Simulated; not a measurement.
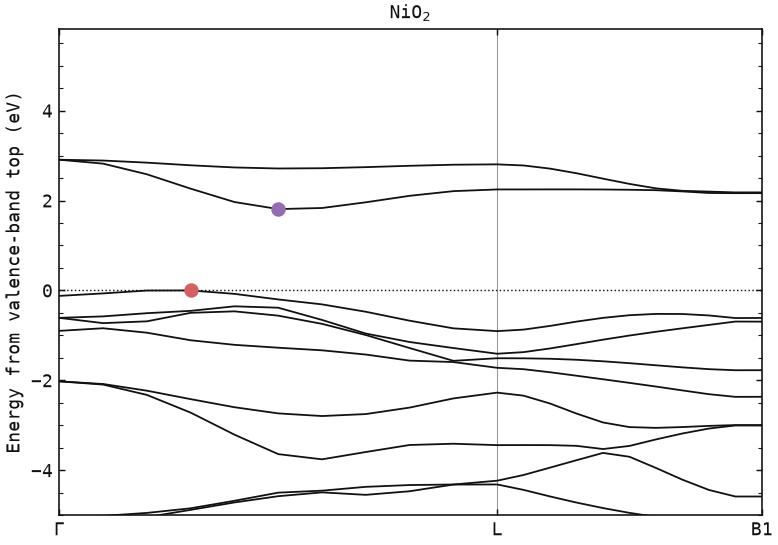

Band structure of NiO2, space group R-3m, 3 atoms in the primitive cell (a = 2.804 Å, c = 20.923 Å (hexagonal axes)). r2SCAN, all-electron LAPW, collinear spin, ferromagnetic start that ends with little or no moment, no spin-orbit coupling, 11×11×11 k mesh, Fermi-Dirac smearing of 0.05 eV. Energies are counted from the top of the valence band.

A semiconductor. The gap along this path is 1.81 eV and indirect, from the valence-band top between Γ and L to the conduction-band bottom between Γ and L; the smallest direct gap is 2.01 eV, between Γ and L. The top valence band spans 0.9 eV and the lowest conduction band 1.1 eV. The direct gaps are 3.15 eV at L, 2.78 eV at B1 and 3.03 eV at Γ.

LDA, GGA and most meta-GGA functionals understate gaps. The cell is at −4 GPa in this functional. The cell comes from a database of computed structures, and whether it is the stable form of this composition wasn't checked. In reduced coordinates of the cell that was run, L is (0.5, 0, 0) and B1 is (0.5, 0.176, −0.176).

Cost: the r2SCAN band structure behind this (3 atoms in its input) took 60 s of wall time on 4 threads of Arm Neoverse V2, with a peak memory of 1.3 GiB. Launch command: `dft run input.yaml --threads 4 --pin off --max-ram 12288MiB --backend cpu --events-out ev --progress --plain --runs-dir out`. The host was shared with other jobs. The program was a development build.
